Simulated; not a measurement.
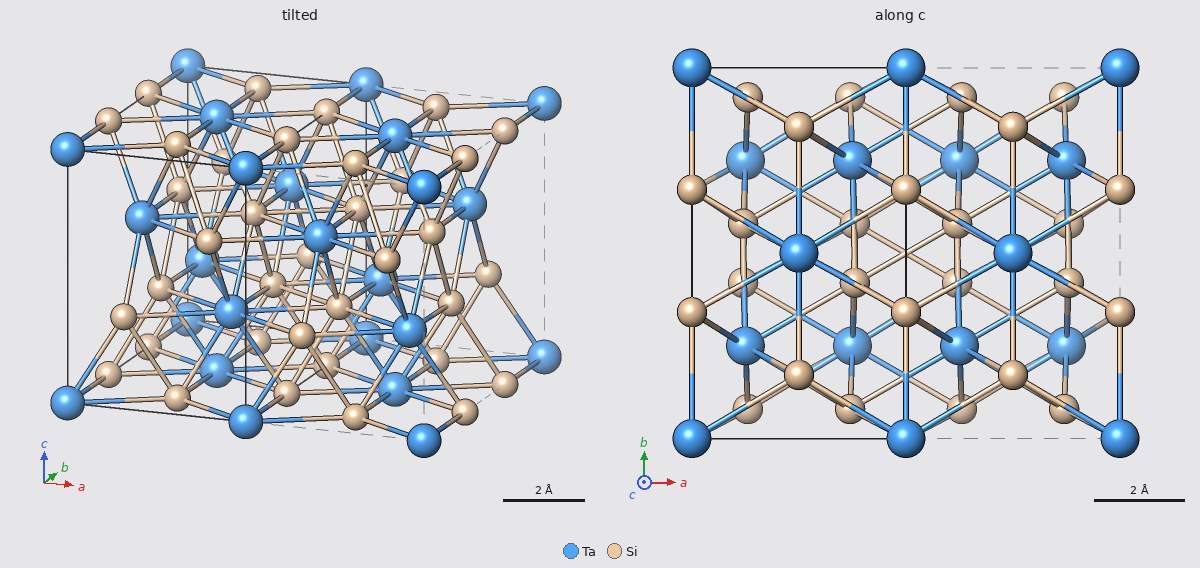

Ball-and-stick drawing of the structure, looking slightly off an axis and along the c axis. The drawing covers 2×1×1 cells, and the solid lines enclose one conventional unit cell.

- The stoichiometry is TaSi2.
- Symmetry: C2 (No. 5), base-centred monoclinic lattice.
- With Z = 6, the cell contains 6 Ta, 12 Si.
- The numbers of neighbours within bonding distance are Ta 10 and Si 7 to 8 (mean 7.7). Some metal-metal contacts may not be counted.

The model was built from a structure as deposited in the Crystallography Open Database. The cell was then strained or its atoms displaced on purpose. It went into a calculation with the program.

At this level of theory the run's own cell isn't at rest (forces up to 0.8 eV/Å), so its distances can differ from those at equilibrium, the more so the softer the solid.

Run time: the PBEsol single point behind this (9 atoms in its input) needed 54 s of wall time on 2 threads of Arm Neoverse V2, with a peak memory of 1 GiB. The host was shared with other jobs. The program was a development build.
